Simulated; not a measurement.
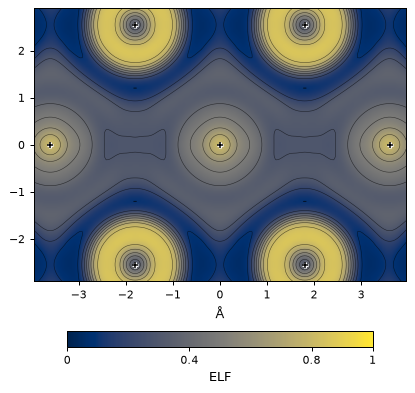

The electron localisation function on a plane through atoms (crosses mark nuclei in the plane).

Computed with Kohn-Sham DFT of a periodic cell, PBE, built-in PAW.

Candidates:
A. AlGaN$_{2}$, a = 3.08 Å, b = 3.08 Å, c = 4.33 Å, α = 90.00°, β = 90.00°, γ = 90.00°. Space group P-4m2; a structure from a database of computed crystals, not necessarily the ambient phase; computed pressure about 19 GPa in this cell.
B. GdCd, a = 3.81 Å, b = 3.81 Å, c = 3.81 Å, α = 90.00°, β = 90.00°, γ = 90.00°. Space group Pm-3m; a structure from a database of computed crystals, not necessarily the ambient phase; spin-polarised.
C. YHg, a = 3.60 Å, b = 3.60 Å, c = 3.60 Å, α = 90.00°, β = 90.00°, γ = 90.00°. Space group Pm-3m; computed pressure about 8 GPa in this cell.

Which system is this?

Candidate C: YHg on the (110) plane of the conventional cell, which holds Hg and Y. Y–Hg (3.12 Å): the ELF is about 0.25 at the midpoint: no localised pair shows between them.

Cost: 3 timed runs behind this (PBE single point; inputs of 2 to 4 atoms) took 0.99 to 2.9 s of wall time each, on 2 threads of Arm Neoverse V1 or Arm Neoverse V2. The hosts were shared, and the program was a development build.
